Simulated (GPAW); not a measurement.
# HfC (Fm-3m) in GPAW: reference runs

How does HfC come out in PBEsol? The cell is run as given and disturbed.

Everything below comes from runs of GPAW 26.7.0. Logs are shortened: lines on timing, memory, paths and dates and some standing lists are left out, and cuts for length are marked. The log counts tension as positive stress, the text compression.

### 1 The crystal as given

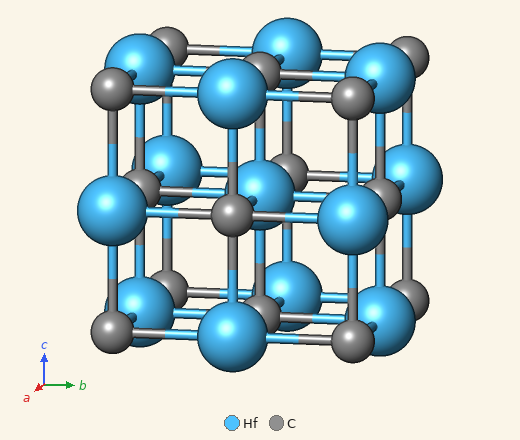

The structure, seen slightly off an axis (hafnium blue, carbon grey).

### 2 Single point, PBEsol

Input file run.py:

```python
from ase import Atoms
from ase.dft.bandgap import bandgap
from ase.io import write
from ase.units import GPa
from gpaw import GPAW, PW, setup_paths

setup_paths.insert(0, '.')

atoms = Atoms(['Hf', 'C'],
              cell=[[0.0, 2.325, 2.325],
                    [2.325, 0.0, 2.325],
                    [2.325, 2.325, 0.0]],
              scaled_positions=[[0.5, 0.5, 0.5],
                                [0.0, 0.0, 0.0]],
              pbc=True)

calc = GPAW(mode=PW(800),
            xc='PBEsol',
            kpts={'size': (10, 10, 10), 'gamma': True},
            occupations={'name': 'fermi-dirac', 'width': 0.05},
            nbands=18,
            convergence={'density': 1e-05, 'energy': 1e-05},
            maxiter=150,
            txt='gpaw.txt')
atoms.calc = calc
energy = atoms.get_potential_energy()
forces = atoms.get_forces()
stress = atoms.get_stress()
calc.write('gs.gpw')
write('result.traj', atoms)
print(f'Energy: {energy:.6f} eV')
print('Forces (eV/A):')
print(forces.round(4))
print('Stress (GPa):', (stress / GPa).round(3))
print('Fermi level:', round(calc.get_fermi_level(), 4), 'eV')
print(f'Gap: {bandgap(calc)[0]:.4f} eV, direct: {bandgap(calc, direct=True)[0]:.4f} eV')
```

Potentials or basis: PAW data sets generated in the run's folder for this functional, pw.

Run with:

```bash
gpaw-setup -f PBEsol C Hf
OMP_NUM_THREADS=1 python run.py
```

gpaw.txt:

```text
__  _  _
 | _ |_)|_||  |
 |__||  | ||/\| - 26.7.0

Input parameters:
  mode=PW(ecut=800.0),
  convergence={'density': 1e-05, 'energy': 1e-05},
  kpts=MonkhorstPack(size=(10, 10, 10), gamma=True),
  maxiter=150,
  nbands=18,
  occupations=Occupations(name='fermi-dirac', width=0.05),
  xc=XC(name='PBEsol')

Diagonalizing LCAO Hamiltonian
Converting LCAO to pw mode

               Hf

       C

Atoms  # Å, Bohr magnetons
|   | symbol |        x |        y |        z |    initial magnetic moments |
|---|--------|----------|----------|----------|-----------------------------|
| 0 |     Hf | 2.325000 | 2.325000 | 2.325000 | ( 0.0000,  0.0000,  0.0000) |
| 1 |      C | 0.000000 | 0.000000 | 0.000000 | ( 0.0000,  0.0000,  0.0000) |

Unit cell  # Å
| periodic |        x |        y |        z |  lengths |    angles |
|----------|----------|----------|----------|----------|-----------|
|      yes | 0.000000 | 2.325000 | 2.325000 | 3.288047 | 60.000000 |
|      yes | 2.325000 | 0.000000 | 2.325000 | 3.288047 | 60.000000 |
|      yes | 2.325000 | 2.325000 | 0.000000 | 3.288047 | 60.000000 |

Number of symmetries: 48
Symmetry operations  # r_c * U_cc + t_c -> r_c
|    | kind |            matrix            |
|----|------|------------------------------|
|  0 |  σ   |  1, 0, 0,  1, 0,-1,  1,-1, 0 |
|  1 |  C2  |  1, 0, 0,  1,-1, 0,  1, 0,-1 |
|  2 |  E   |  1, 0, 0,  0, 1, 0,  0, 0, 1 |
|  3 |  σ   |  1, 0, 0,  0, 0, 1,  0, 1, 0 |
|  4 |  C4  |  1, 0,-1,  1, 0, 0,  1,-1, 0 |
|  5 |  S6  |  1, 0,-1,  1,-1, 0,  1, 0, 0 |
|  6 |  σ   |  1, 0,-1,  0, 1,-1,  0, 0,-1 |
|  7 |  C3  |  1, 0,-1,  0, 0,-1,  0, 1,-1 |
|  8 |  S6  |  1,-1, 0,  1, 0, 0,  1, 0,-1 |
|  9 |  C4  |  1,-1, 0,  1, 0,-1,  1, 0, 0 |
| 10 |  C3  |  1,-1, 0,  0,-1, 1,  0,-1, 0 |
| 11 |  σ   |  1,-1, 0,  0,-1, 0,  0,-1, 1 |
| 12 |  σ   |  0, 1, 0,  1, 0, 0,  0, 0, 1 |
| 13 |  C4  |  0, 1, 0,  0, 1,-1, -1, 1, 0 |
| 14 |  C3  |  0, 1, 0,  0, 0, 1,  1, 0, 0 |
| 15 |  S6  |  0, 1, 0, -1, 1, 0,  0, 1,-1 |
| 16 |  C2  |  0, 1,-1,  1, 0,-1,  0, 0,-1 |
| 17 |  σ   |  0, 1,-1,  0, 1, 0, -1, 1, 0 |
| 18 |  S4  |  0, 1,-1,  0, 0,-1,  1, 0,-1 |
| 19 |  C4  |  0, 1,-1, -1, 1, 0,  0, 1, 0 |
| 20 |  C3  |  0, 0, 1,  1, 0, 0,  0, 1, 0 |
| 21 |  σ   |  0, 0, 1,  0, 1, 0,  1, 0, 0 |
| 22 |  S6  |  0, 0, 1,  0,-1, 1, -1, 0, 1 |
| 23 |  C4  |  0, 0, 1, -1, 0, 1,  0,-1, 1 |
| 24 |  S4  |  0, 0,-1,  1, 0,-1,  0, 1,-1 |
| 25 |  C3  |  0, 0,-1,  0, 1,-1,  1, 0,-1 |
| 26 |  C2  |  0, 0,-1,  0,-1, 0, -1, 0, 0 |
| 27 |  S6  |  0, 0,-1, -1, 0, 0,  0,-1, 0 |
| 28 |  S4  |  0,-1, 1,  1,-1, 0,  0,-1, 0 |
| 29 |  C4  |  0,-1, 1,  0, 0, 1, -1, 0, 1 |
| 30 |  C2  |  0,-1, 1,  0,-1, 0,  1,-1, 0 |
| 31 |  σ   |  0,-1, 1, -1, 0, 1,  0, 0, 1 |
| 32 |  C3  |  0,-1, 0,  1,-1, 0,  0,-1, 1 |
| 33 |  S6  |  0,-1, 0,  0, 0,-1, -1, 0, 0 |
| 34 |  S4  |  0,-1, 0,  0,-1, 1,  1,-1, 0 |
| 35 |  C2  |  0,-1, 0, -1, 0, 0,  0, 0,-1 |
| 36 |  C2  | -1, 1, 0,  0, 1, 0,  0, 1,-1 |
| 37 |  S6  | -1, 1, 0,  0, 1,-1,  0, 1, 0 |
| 38 |  S4  | -1, 1, 0, -1, 0, 1, -1, 0, 0 |
| 39 |  C3  | -1, 1, 0, -1, 0, 0, -1, 0, 1 |
| 40 |  S6  | -1, 0, 1,  0, 0, 1,  0,-1, 1 |
| 41 |  C2  | -1, 0, 1,  0,-1, 1,  0, 0, 1 |
| 42 |  C3  | -1, 0, 1, -1, 1, 0, -1, 0, 0 |
| 43 |  S4  | -1, 0, 1, -1, 0, 0, -1, 1, 0 |
| 44 |  C2  | -1, 0, 0,  0, 0,-1,  0,-1, 0 |
| 45 |  i   | -1, 0, 0,  0,-1, 0,  0, 0,-1 |
| 46 |  σ   | -1, 0, 0, -1, 1, 0, -1, 0, 1 |
| 47 |  C2  | -1, 0, 0, -1, 0, 1, -1, 1, 0 |

BZ-sampling:
  Number of BZ points: 1000
  Number of IBZ points: 47

  Monkhorst-Pack size: [10, 10, 10]
  Monkhorst-Pack shift: [0.05, 0.05, 0.05]

K-points  # in reciprocal-cell coordinates
|     |                                coordinates |     weight |
|-----|--------------------------------------------|------------|
|   0 | (  0.00000000,   0.00000000,   0.00000000) | 0.00100000 |
|   1 | (  0.10000000,   0.10000000,   0.00000000) | 0.00600000 |
|   2 | (  0.10000000,   0.10000000,   0.10000000) | 0.00800000 |
|   3 | (  0.20000000,   0.10000000,   0.10000000) | 0.01200000 |
|   4 | (  0.20000000,   0.20000000,   0.00000000) | 0.00600000 |
|   5 | (  0.20000000,   0.20000000,   0.10000000) | 0.02400000 |
|   6 | (  0.20000000,   0.20000000,   0.20000000) | 0.00800000 |
|   7 | (  0.30000000,   0.20000000,   0.10000000) | 0.02400000 |
|   8 | (  0.30000000,   0.20000000,   0.20000000) | 0.02400000 |
|   9 | (  0.30000000,   0.30000000,   0.00000000) | 0.00600000 |
| ... |                                            |            |
|  46 | (  0.50000000,   0.50000000,   0.50000000) | 0.00400000 |

Plane wave coefficients: 1308
Cutoff: 800.0 eV

Spin-components: 1 (collinear spins)
Bands:           18
Projectors:      11
Spin-degeneracy: 2
Datatype:        complex128

Parallelization:
  kpt:    1
  domain: 1
  band:   1

Density:
  Valence electrons: 16.0
  Components: 1
  Grid points: [24 24 24]
  Charge: 0.0  # |e|

Potential:
  Grid points: [24 24 24]

species:
  Hf:
    name:    Hafnium
    Z:       72.0
    valence: 12
    core:    60
    charge:  0.0  # [|e|]
    compensation charges:
      type: gauss
      rc: 0.41  # [Å]
      lmax: 2
    cutoffs:
      filter: 2.36  # [Å]
      core: 4.02  # [Å]
    projectors
    | kind |    occ | energy [eV] | rcut [Å] |
    |------|--------|-------------|----------|
    |   5s |  2.000 |     -66.855 |    1.397 |
    |   6s |  2.000 |      -5.120 |    1.397 |
    |   5p |  6.000 |     -35.615 |    1.307 |
    |   6p |  0.000 |      -1.375 |    1.307 |
    |   5d |  2.000 |      -2.724 |    1.334 |
    |    d |        |      24.487 |    1.334 |

    Using partial waves for Hf as LCAO basis

  C:
    name:    Carbon
    Z:       6.0
    valence: 4
    core:    2
    charge:  0.0  # [|e|]
    compensation charges:
      type: gauss
      rc: 0.20  # [Å]
      lmax: 2
    cutoffs:
      filter: 1.14  # [Å]
      core: 1.14  # [Å]
    projectors
    | kind |    occ | energy [eV] | rcut [Å] |
    |------|--------|-------------|----------|
    |   2s |  2.000 |     -13.648 |    0.635 |
    |   2p |  2.000 |      -5.232 |    0.635 |
    |    s |        |      13.563 |    0.635 |
    |    p |        |      21.979 |    0.635 |
    |    d |        |       0.000 |    0.635 |

    Using partial waves for C as LCAO basis

Reference energy: -410785.337283  # eV

eigensolver:
  PPCG
  Converge bands: occupied
  niter=2

density mixing:
  MSR1-Mixer
  Pratt-step length: 0.05
  Maximum mixing coefficient: 0.75
  Old densities: 10
  SVD Regularization: 0.005
  Good broyden scale: 1.0
  Trust region scale: 1.0
  Backstep threshold: 4.0
  History deletion threshold: 6.0
  Fourier metric: weight=20.0, sigma=0.015

occupation numbers:
  Fermi-Dirac:
    width: 0.0500  # eV

poisson solver:
  ecut: 6400.0  # eV

xc functional:
[... 7 lines left out ...]

SCF iterations
|iter     | |      energy | eigst |  dens |
|---------|-|-------------|-------|-------|
|iter:   1| |  -21.473770 | -0.35 |       |
|iter:   2| |  -20.921345 | -2.58 | -0.82 |
|iter:   3| |  -19.679130 | -1.55 | -0.89 |
|iter:   4| |  -19.689045 | -3.16 | -1.62 |
|iter:   5| |  -19.697109 | -3.19 | -1.84 |
|iter:   6| |  -19.697047 | -5.22 | -3.01 |
|iter:   7| |  -19.697049c| -6.62 | -3.64 |
|iter:   8| |  -19.697049c| -7.72c| -4.18 |
|iter:   9| |  -19.697049c| -9.31c| -5.38c|

Converged in 9 steps
Energy contributions relative to reference atoms: (reference = -410785.337283)

Energy contributions:
  Kinetic:          17.387788
  Coulomb:         -18.362619
  Zero:             -0.398840
  External:          0.000000
  Xc:              -18.321991
  Entropy:          -0.002773
  Spinorbit:         0.000000
  ----------------------------
  Free energy:     -19.698436
  Extrapolated:    -19.697049

dipole moment: (-9.244458, -9.244458, -9.244458)  # |e|*Ang

Fermi level: 10.872
Eigenvalues  # (at kpt = [0.000, 0.000, 0.000])
| band index |      eig [eV] | occ [0-2] |
|------------|---------------|-----------|
|          0 |       -50.056 |     2.000 |
|          1 |       -18.712 |     2.000 |
|          2 |       -18.712 |     2.000 |
|          3 |       -18.712 |     2.000 |
|          4 |        -1.431 |     2.000 |
|          5 |        11.887 |     0.000 |
|          6 |        11.887 |     0.000 |
|          7 |        11.887 |     0.000 |
|          8 |        12.176 |     0.000 |
|          9 |        12.176 |     0.000 |
|         10 |        12.176 |     0.000 |
|         11 |        14.194 |     0.000 |
|         12 |        14.194 |     0.000 |
|        ... |               |           |
|         17 |        35.174 |     0.000 |

No gap
No difference between direct/indirect transitions

Forces  # eV/Ang
|        x |        y |       z |
|----------|----------|---------|
|  0.00000 |  0.00000 | 0.00000 |  # Hf   0
| -0.00000 | -0.00000 | 0.00000 |  # C    1

Stress tensor  # eV/Ang^3
|         x |         y |         z |
|-----------|-----------|-----------|
|  0.033164 | -0.000000 | -0.000000 |
| -0.000000 |  0.033164 |  0.000000 |
| -0.000000 |  0.000000 |  0.033164 |

# Writing to gs.gpw (mode='')
```

Wall time 15 s (1 thread of Intel Xeon 6975P-C (Granite Rapids), shared host); peak memory 0.18 GiB.

What came out:

```
Free energy            : -19.6984 eV
Pressure               : -5.3 GPa
Band gap on the k mesh : none (metal or under the smearing width)
```

### 3 Single point, PBEsol (atoms moved at random, drawn with an rms of 0.05 Å)

Edit run.py of step 2 so:

```diff
@@ -12,4 +12,4 @@
                     [2.325, 2.325, 0.0]],
-              scaled_positions=[[0.5, 0.5, 0.5],
-                                [0.0, 0.0, 0.0]],
+              scaled_positions=[[0.488724, 0.508325, 0.488419],
+                                [-0.009852, 0.0191, -0.006335]],
               pbc=True)
```

Potentials or basis: PAW data sets generated in the run's folder for this functional, pw.

Run with:

```bash
gpaw-setup -f PBEsol C Hf
OMP_NUM_THREADS=1 python run.py
```

Wall time 2 min (1 thread of Intel Xeon 6975P-C (Granite Rapids), shared host); peak memory 0.48 GiB.

Results (log left out):

```
Free energy            : -19.6888 eV
Pressure               : -5.1 GPa
Largest force          : 0.384 eV/Å
Band gap on the k mesh : none (metal or under the smearing width)
```

Forces on the atoms (eV/Å):
```
Hf   0.289  0.122  0.221
C   -0.289 -0.122 -0.221
```

Stress tensor (GPa, compression positive):
```
-4.91 -0.09 -0.17
-0.09 -5.23 -0.07
-0.17 -0.07 -5.07
```

Levels at points of the mesh, in eV from the Fermi level:
| k point | band 4 | band 5 | band 6 | band 7 | band 8 | band 9 | band 10 | band 11 | band 12 | band 13 |
| --- | --- | --- | --- | --- | --- | --- | --- | --- | --- | --- |
| (0.00, 0.00, 0.00) | -29.60 | -12.32 | 0.78 | 0.84 | 0.93 | 1.31 | 1.43 | 1.52 | 3.33 | 3.37 |
| (0.00, 0.00, 0.50) | -29.67 | -8.55 | -6.21 | -3.03 | -3.02 | 5.21 | 5.21 | 5.70 | 6.48 | 11.26 |
| (0.00, 0.50, 0.00) | -29.67 | -8.56 | -6.20 | -3.03 | -3.03 | 5.21 | 5.22 | 5.70 | 6.49 | 11.28 |
| (0.00, 0.50, 0.50) | -29.83 | -10.40 | -2.66 | -1.90 | -0.13 | -0.10 | 5.24 | 6.63 | 6.63 | 8.33 |
| (0.50, 0.00, 0.00) | -29.67 | -8.55 | -6.21 | -3.03 | -3.02 | 5.21 | 5.21 | 5.70 | 6.48 | 11.25 |
| (0.50, 0.00, 0.50) | -29.83 | -10.40 | -2.66 | -1.93 | -0.14 | -0.07 | 5.24 | 6.63 | 6.63 | 8.35 |
| (0.50, 0.50, 0.00) | -29.83 | -10.40 | -2.66 | -1.92 | -0.13 | -0.08 | 5.24 | 6.63 | 6.63 | 8.34 |
| (0.50, 0.50, 0.50) | -29.67 | -8.56 | -6.20 | -3.04 | -3.04 | 5.22 | 5.22 | 5.69 | 6.52 | 11.31 |

Spin-orbit coupling is left out, which matters for the levels of Hf.
